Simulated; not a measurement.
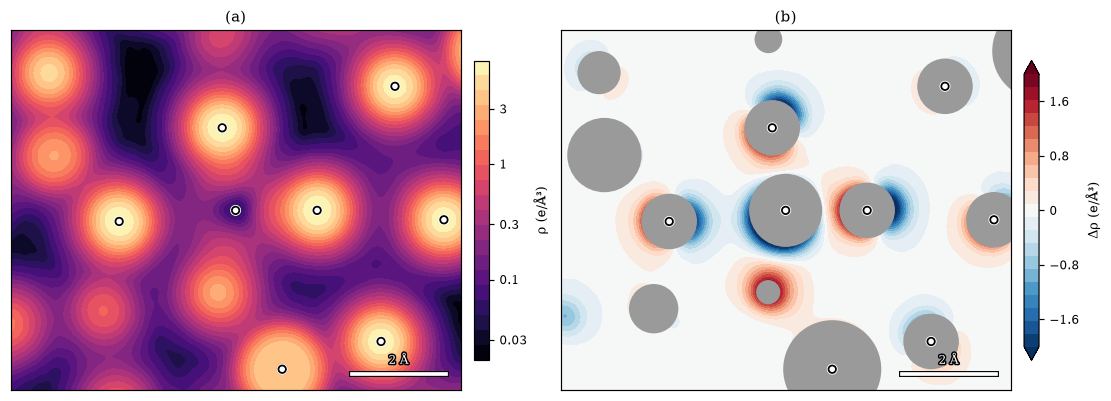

A point defect in ZrO2, in a 48-site supercell (relaxed): (a) valence pseudo-density and (b) its difference from the perfect crystal, on a plane through the defect site (centre) and two of its neighbours; periodic copies of the defect may show near the edges. Circles mark nuclei; grey discs cover the cores in (b).

Host space group P2_1/c; k mesh 2×2×2, Gaussian smearing of 0.05 eV; spin-polarised. Periodic copies of the defect are only 8.6 Å apart, so its states may overlap. The defect started at one place with small seeded moments; other sites and spin states weren't tried.

Theory: DFT PBE, scalar-relativistic, plane waves, PAW.

> Which defect is it: interstitial H, an oxygen vacancy or Si on a zirconium site?

Si on a zirconium site: the site holds an atom whose density differs from that of its host twins. Counted by group, the number of valence electrons is unchanged (the map also holds the semicore shells that the PAW files keep).

Time and hardware: 3 timed runs behind this (inputs of 48 atoms) took 16 s to 7.3 min of wall time each, on 4 threads of AMD EPYC 7R43 (Zen 3). The machines were shared, so the times are rough. The program was a development build.
